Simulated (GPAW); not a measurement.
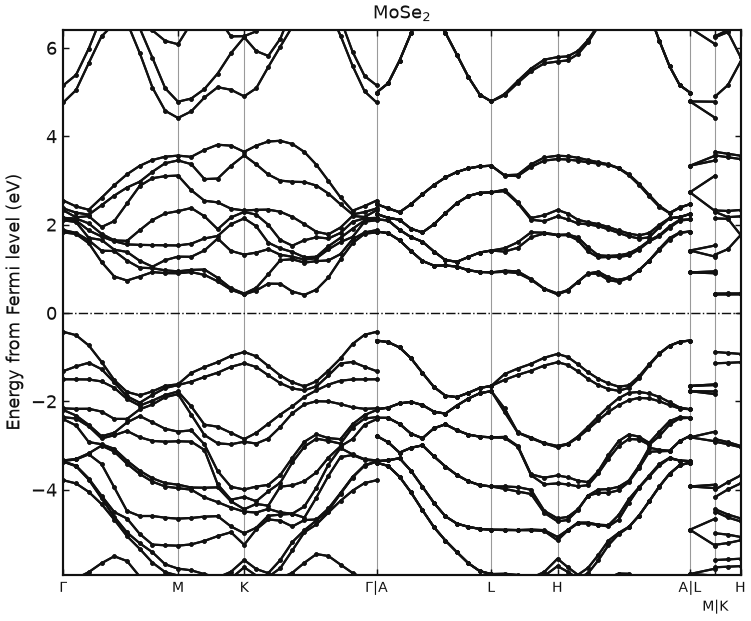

Band structure. Energies are counted from the Fermi level.

> What lattice type does the k path imply?

A hexagonal (primitive) lattice: the path Γ–M–K–Γ|A–L–H–A|L–M|K–H runs through the special points of its Brillouin zone.

The material is MoSe₂, space group P6_3/mmc, 6 atoms in the cell; a = 3.288 Å, c = 12.900 Å (hexagonal axes).

Level of theory: PBE, GPAW PAW data sets (gpaw-data 1.2.1), spin-orbit coupling, no magnetisation, 7×7×2 k mesh, 600 eV cutoff; code GPAW 26.7.0.

> Read off the fundamental gap and say whether it is direct.

The bands leave a gap. The gap along this path is 0.84 eV and indirect, from the valence-band top at Γ to the conduction-band bottom between K and Γ; the smallest direct gap is 1.30 eV, at K. At K the lowest conduction band lies only 0.01 eV higher.

> How much do the top valence band and the lowest conduction band disperse along the path?

The top valence band spans 1.5 eV and the lowest conduction band 1.4 eV.

> What are the direct gaps at Γ, M and K?

The direct gaps are 2.25 eV at Γ, 2.51 eV at M and 1.30 eV at K.

Spin-orbit coupling was added after a scalar SCF, so levels and gaps hold it while energy, forces, pressure and moments don't. This program's spin-orbit splittings come out too wide for heavy elements. The cell's inner coordinates are idealised or old. LDA, GGA and most meta-GGA functionals understate gaps. The cell is at 8 GPa in this functional.

The PBE band structure behind this (6 atoms in its input) took 4.4 min of wall time on one thread of Arm Neoverse V1. The host was shared, so the time is rough.
